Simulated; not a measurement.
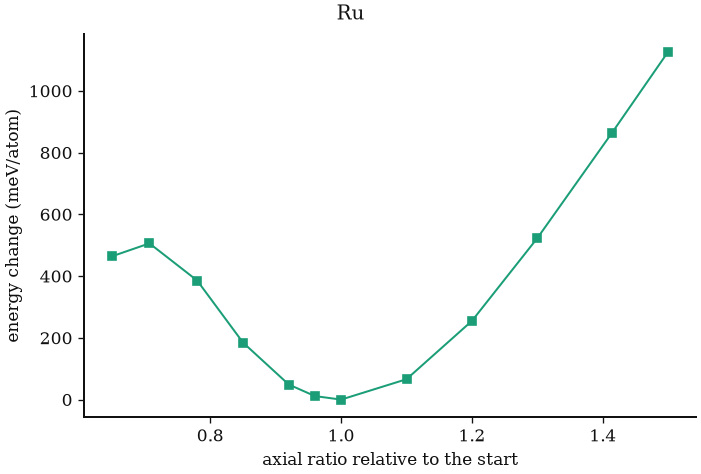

The picture above shows the energy change against relative axial ratio for Ru, space group Fm-3m (No. 225).

Starting cell:
```
CELL_PARAMETERS angstrom
0.00000 1.91500 1.91500
1.91500 0.00000 1.91500
1.91500 1.91500 0.00000
ATOMIC_POSITIONS crystal
Ru 0.00000 0.00000 0.00000
```

Calculation: deformation of a crystal at fixed volume, lengths along the axis scaled against those across it, fractional coordinates fixed, by plane-wave density functional theory with PAW datasets, free energies less that of the undisturbed cell; scalar-relativistic. Level: PBE, no spin polarisation.

```tsv
setting	value
wave cutoff	420 eV
k mesh	24×24×24
occupations	Gaussian
smearing width	0.15 eV
k shift	(0, 0, 0) (mesh steps)
start	as given
path	tetragonal
axis direction	(0, 0, 1) (Cartesian unit vector)
```

Where does the curve of the energy change have its lowest point?

Answer. The lowest computed point is at relative axial ratio 1.000 (0 meV/atom); the curve passes over a maximum at 0.707 (506 meV/atom) and turns down again towards the edge of the range.

Limits of the calculation: reference crystal is not relaxed.

The computed values:

```tsv
axial ratio relative to the start	energy change (meV/atom)
0.650	464
0.707	506
0.780	386
0.850	185
0.920	49
0.960	11
1.000	0
1.100	66
1.200	255
1.300	523
1.414	864
1.500	1127
```

Time and hardware: 11 of the runs behind this (PBE single point) took 3.7 to 11 s of wall time each (median 10 s), on one thread (processor not recorded). The program was a development build.
